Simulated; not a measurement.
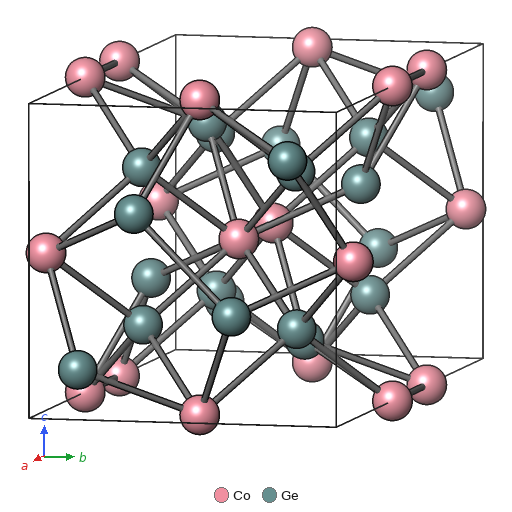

System: CoGe₂, space group Cmce (No. 64). The picture shows the conventional cell.

Structure:
```yaml
crystal:
  lattice:
    - [5.37888, -2.79370, 0.00000]
    - [5.37888, 2.79370, 0.00000]
    - [0.00000, 0.00000, 5.59441]
  atoms:
    - { symbol: Co, position: [0.61672, 0.61672, 0.00000] }
    - { symbol: Co, position: [0.11672, 0.11672, 0.50000] }
    - { symbol: Co, position: [0.38328, 0.38328, 0.00000] }
    - { symbol: Co, position: [0.88328, 0.88328, 0.50000] }
    - { symbol: Ge, position: [0.65866, 0.34134, 0.65870] }
    - { symbol: Ge, position: [0.34134, 0.65866, 0.34130] }
    - { symbol: Ge, position: [0.84134, 0.15866, 0.15870] }
    - { symbol: Ge, position: [0.15866, 0.84134, 0.84130] }
    - { symbol: Ge, position: [0.00190, 0.49810, 0.75000] }
    - { symbol: Ge, position: [0.49810, 0.00190, 0.25000] }
    - { symbol: Ge, position: [0.99810, 0.50190, 0.25000] }
    - { symbol: Ge, position: [0.50190, 0.99810, 0.75000] }
```

Computed with an electronic-structure code: third-order Birch-Murnaghan fit to density functional energies at scaled volumes of the given relaxed cell, shape and atoms relaxed at each volume (as far as symmetry leaves them free); energies count from the fitted minimum; plane waves with PAW datasets, Γ-centred k mesh. Level: PBEsol, no spin polarisation.

wave cutoff 420 eV; k mesh 8×8×6; occupations Gaussian; smearing width 0.1 eV.

What does the calculation give for the energy above the minimum and pressure against volume? The volume takes the values 12.750, 13.171, 13.591, 14.011, 14.432, 14.852 Å³/atom.

A third-order Birch–Murnaghan fit gives V0 = 14.01 Å³/atom, B0 = 146 GPa and B′ = 4.8. The energy above the minimum is 61.8 meV/atom at volume 12.750 Å³/atom and 20.7 meV/atom at 14.852 Å³/atom; the lowest computed point is at volume 14.011 Å³/atom (0.0 meV/atom). The pressure falls from 17.27 GPa at volume 12.750 Å³/atom to −7.44 GPa at 14.852 Å³/atom, and changes sign near 14.01 Å³/atom. The solid is metallic at every point.

```
volume (Å³/atom)  energy above the minimum (meV/atom)  pressure (GPa)
          12.750                                 61.8           17.27
          13.171                                 25.7           10.47
          13.591                                  6.0            4.77
          14.011                                  0.0           -0.01
          14.432                                  5.5           -4.04
          14.852                                 20.7           -7.44
```

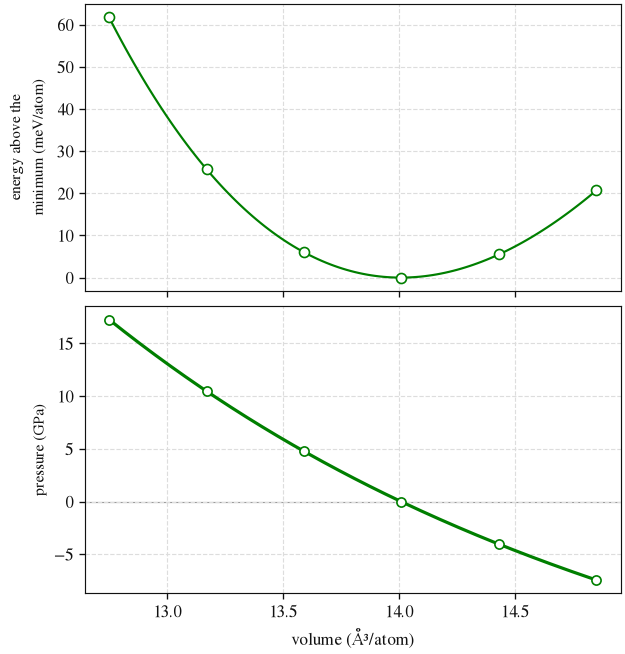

Keep in mind: no spin polarisation, a magnetic state may lie lower.

Wall times with 12 atoms in the input, where recorded: PBEsol fixed-volume relaxation (5 runs), 3.2 to 3.9 min each; PBEsol cell relaxation, 3.9 min. They ran on 2 threads of Intel Xeon Platinum 8488C (Sapphire Rapids). Launch command: `dft run input.yaml --threads 2 --pin off --max-ram 5120MiB --backend cpu --events-out ev --progress --plain --runs-dir out`. This isn't a like-for-like benchmark. The hosts were shared with other jobs. The program was a development build.
